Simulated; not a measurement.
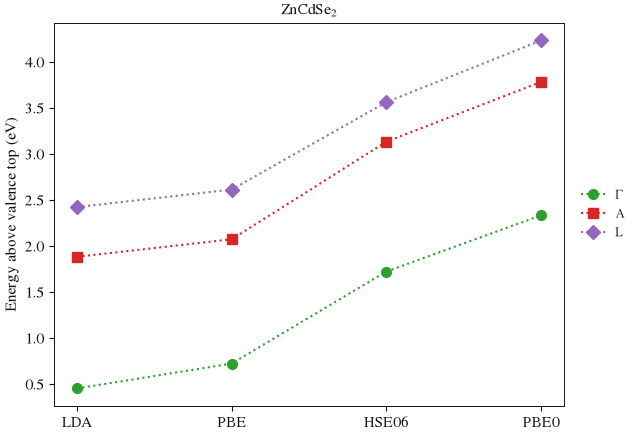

Lowest conduction level at each named k point, counted from the valence-band top at Γ, by several methods on one cell of ZnCdSe2, space group P3m1 (No. 156), 4 atoms in the cell, relaxed with r2SCAN; a = 4.154 Å, c = 6.882 Å (hexagonal axes). All runs are without spin-orbit coupling and carry no moments. The names follow the standardised cell of this lattice; in reduced coordinates of the cell that was run, A is (0, 0, 0.5) and L is (0.5, 0, 0.5).

```csv
method,program,Γ (eV),A (eV),L (eV)
LDA,unnamed code,0.45,1.88,2.42
PBE,unnamed code,0.72,2.07,2.61
HSE06,unnamed code,1.72,3.13,3.56
PBE0,unnamed code,2.33,3.78,4.23
```

One method is left out: G0W0@PBE. Predict its row. It was run as: PBE, built-in PAW set, 6×6×2 k mesh, 420 eV cutoff, fixed occupations, G0W0 with empty bands 307, screening cutoff 120 eV and frequency treatment contour deformation.

It starts from PBE, whose row gives 0.72 eV at Γ. G0W0@PBE gives 1.49 eV at Γ, 2.90 eV at A and 3.33 eV at L, which is +0.77 eV from PBE at Γ.

Does G0W0@PBE shift these levels rigidly from PBE?

The shifts are +0.77 eV at Γ, +0.83 eV at A and +0.72 eV at L, and at points that aren't plotted +0.75 eV (M) and +0.84 eV (H): over the named points that both runs hold, a spread of 0.12 eV on a mean of 0.78 eV, so one shift describes them only roughly.

How do the methods rank at Γ?

From low to high: LDA 0.45, PBE 0.72, G0W0@PBE 1.49, HSE06 1.72, PBE0 2.33 eV.

Settings. LDA: built-in PAW set, 12×12×4 k mesh, 420 eV cutoff, fixed occupations. PBE: built-in PAW set, 12×12×4 k mesh, 420 eV cutoff, Fermi-Dirac smearing of 0.02 eV. HSE06: built-in PAW set, 6×6×4 k mesh, 420 eV cutoff, fixed occupations. PBE0: built-in PAW set, 6×6×4 k mesh, 420 eV cutoff, fixed occupations.

These are five of the 6 methods that were run on this cell. Spin-orbit coupling is left out, which matters for Se. The cell comes from a database of computed structures, and whether it is the stable form of this composition wasn't checked. LDA, HSE06 and PBE0: the PAW data sets were made with another functional. LDA, GGA and most meta-GGA functionals understate gaps. G0W0@PBE: the k mesh is coarse, so the values aren't converged. G0W0@PBE: the filled d shell of Cd and Zn makes such GW gaps lie low. G0W0@PBE: the GW screening of so narrow a gap isn't settled on this k mesh. The names follow the standardised cell of this lattice; in reduced coordinates of the cell that was run, M is (0.5, 0, 0) and H is (0.333, 0.333, 0.5). The GW values are at finite bands, cutoffs and mesh, short of the basis limit.

Time and hardware: 5 timed runs behind this (inputs of 4 atoms) needed 6.1 s to 9.8 min of wall time each (median 1.7 min), on 2 to 4 threads of Arm Neoverse V2. For example: PBE single point, 6.1 s on 4 threads; LDA single point, 14 s on 2 threads; HSE06 single point, 1.7 min on 4 threads; PBE0 single point, 3.9 min on 2 threads. Launch command of the longest: `dft run input.yaml --threads 2 --pin off --max-ram 2211MiB --backend cpu --events-out ev --progress --plain --runs-dir out`. The times give a sense of scale, and aren't a controlled comparison. The hosts were shared with other jobs. The program was a development build.
